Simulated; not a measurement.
System: TaN, space group P-62m (No. 189).

Structure:
```yaml
crystal:
  lattice:
    - [5.19963, 0.00000, 0.00000]
    - [-2.59981, 4.50301, 0.00000]
    - [0.00000, 0.00000, 2.91036]
  atoms:
    - { symbol: Ta, position: [0.33333, 0.66667, 0.50000] }
    - { symbol: Ta, position: [0.66667, 0.33333, 0.50000] }
    - { symbol: Ta, position: [0.00000, 0.00000, 0.00000] }
    - { symbol: N, position: [0.39241, 0.00000, 0.00000] }
    - { symbol: N, position: [0.60759, 0.60759, 0.00000] }
    - { symbol: N, position: [0.00000, 0.39241, 0.00000] }
```

How it was computed, with an electronic-structure code: energy, stress and cell of a relaxed crystal along a series of strains, atoms and what the cell freedom names relaxed within the symmetry; stress is positive in compression; plane waves with PAW datasets, Γ-centred k mesh; energies extrapolated to zero smearing. Level: r2SCAN, no spin polarisation.

- wave cutoff: 500 eV
- k mesh: 12×12×12
- occupations: Gaussian
- smearing width: 0.1 eV
- strain kind: stretch along c with a and b held
- cell freedom: cell held, only c stretched

What does the calculation give for the energy change and stress zz against strain? The strain takes the values −3, −2, −1, 0, 1, 2, 3 %.

The energy rises on both sides of the starting structure, which is therefore the lowest of these points. The energy change is 23.67 meV/atom at strain −3 % and 20.61 meV/atom at 3 %; the lowest computed point is at strain 0 % (0.00 meV/atom), and no other minimum shows. The stress zz falls from 23.08 GPa at strain −3 % to −18.81 GPa at 3 %, and changes sign near 0 %. The solid is metallic at every point.

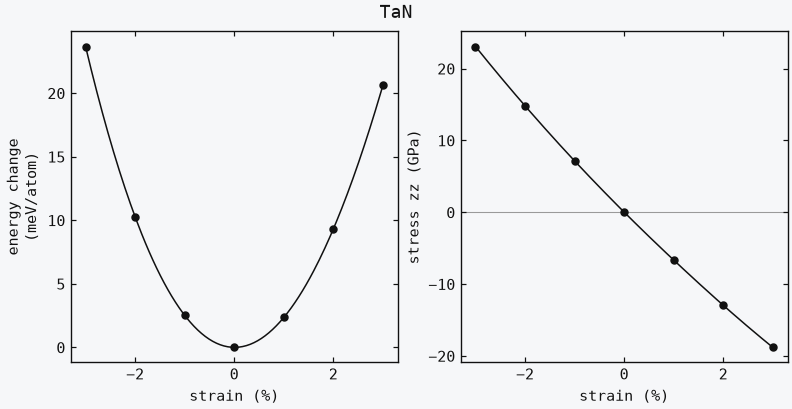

Wall-clock times with 6 atoms in the input: r2SCAN single point, 45 s on one thread of Intel Xeon Platinum 8375C (Ice Lake); r2SCAN relaxation (6 runs), 81 s to 1.7 min each on one thread of Intel Xeon Platinum 8488C (Sapphire Rapids). Launch command: `dft run input.yaml --threads 1 --pin off --max-ram 2560MiB --backend cpu --events-out ev --progress --plain --runs-dir out`. Each time covers all that its run computed. The hosts were shared, and the program was a development build.
